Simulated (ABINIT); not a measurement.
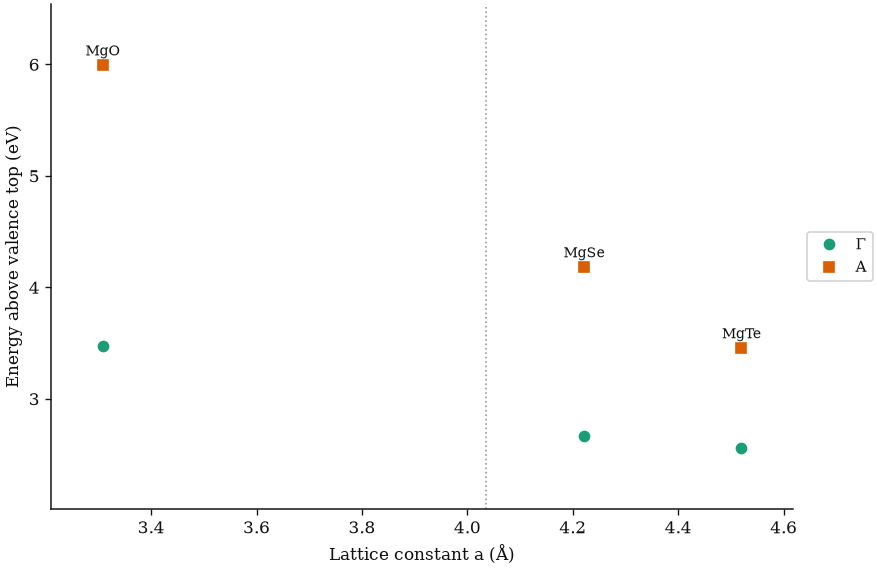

Lowest conduction level at each named k point, counted from the valence-band top at Γ, for four wurtzite crystals against the lattice constant, each in its database cell. All by ABINIT with PBE, without spin-orbit coupling, no moments; potentials: JTH PAW PBE v2.0.

| compound | a (Å) | k mesh | Γ (eV) | A (eV) |
| --- | --- | --- | --- | --- |
| MgO | 3.308 | 9×9×6 | 3.47 | 5.99 |
| MgSe | 4.221 | 7×7×4 | 2.66 | 4.18 |
| MgTe | 4.520 | 7×7×4 | 2.56 | 3.45 |

MgS (a = 4.035 Å, dotted line) is left out. Estimate its value at Γ.

Answer. A straight line through the other values at Γ gives 2.89 eV. The run gives 3.43 eV at Γ and 4.90 eV at A, so the line misses by 0.55 eV: a straight line in the lattice constant doesn't capture this level.

With the valence top at Γ, which of these have their lowest conduction level there too?

Answer. MgO, MgS, MgSe and MgTe (direct among these points).

LDA, GGA and most meta-GGA functionals understate gaps. Spin-orbit coupling is left out, which matters for Te and Se. The usual form of MgO is rocksalt. The usual form of MgS is rocksalt. The usual form of MgSe is rocksalt. The cells aren't all at rest for this functional, so they lie at different pressures.

Cost: 4 timed runs behind this (PBE single point; inputs of 4 atoms) needed 38 to 64 s of wall time each, on one thread of Arm Neoverse V1 or Arm Neoverse V2. Launch command: `abinit run.abi > log 2>&1`. The hosts were shared, so the times are rough.
